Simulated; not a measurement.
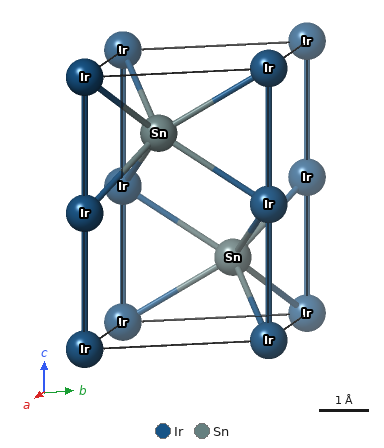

Ball-and-stick drawing of the structure, looking slightly off an axis. The frame is the simulation cell; atoms at its boundary are shown with their periodic copies.

```yaml
crystal:
  lattice:
    - [3.98839, 0.00000, 0.00000]
    - [-1.99419, 3.45404, 0.00000]
    - [0.00000, 0.00000, 5.64186]
  atoms:
    - { symbol: Ir, position: [0.00000, 0.00000, 0.00000] }
    - { symbol: Ir, position: [0.00000, 0.00000, 0.50000] }
    - { symbol: Sn, position: [0.33330, 0.66670, 0.25000] }
    - { symbol: Sn, position: [0.66660, 0.33330, 0.75000] }
```

Theory: DFT, PAW plane waves, r2SCAN. Numerical settings: plane waves up to 500 eV, Brillouin-zone sampling on a 10×10×6 mesh, Fermi-Dirac smearing of 0.1 eV, no spin polarisation.

Question: What are the atomic charges by Bader's partition?

Answer: Sn +0.92 e; Ir -0.92 e.

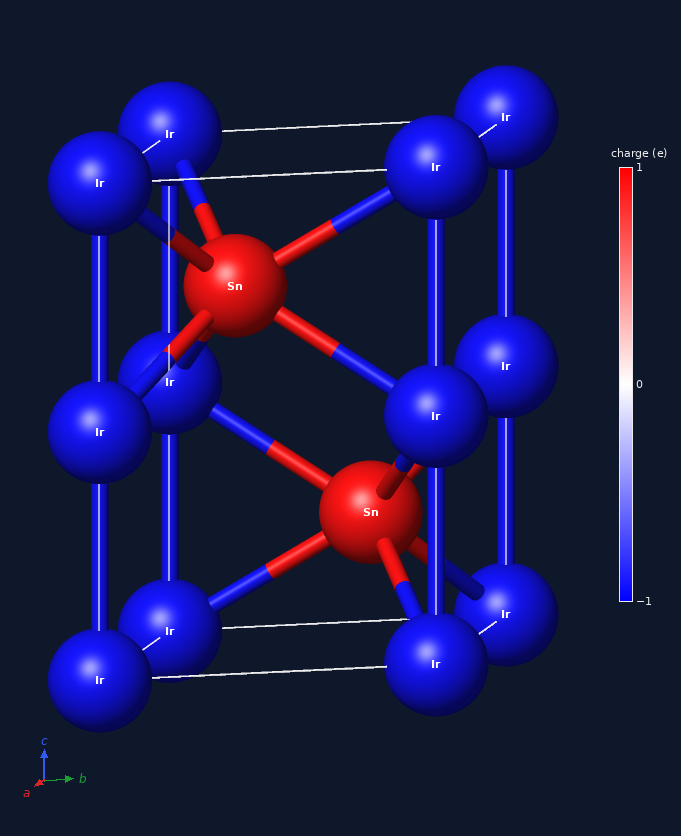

The atoms coloured by those charges.

The picture shows a structure as deposited in the Crystallography Open Database, scaled to 100.6 % of the listed volume; the geometry isn't optimised. The program was used for an electronic-structure calculation on it.

Time and hardware: the run behind this (4 atoms in its input) took 57 s on one thread (processor not recorded). The program was a development build.
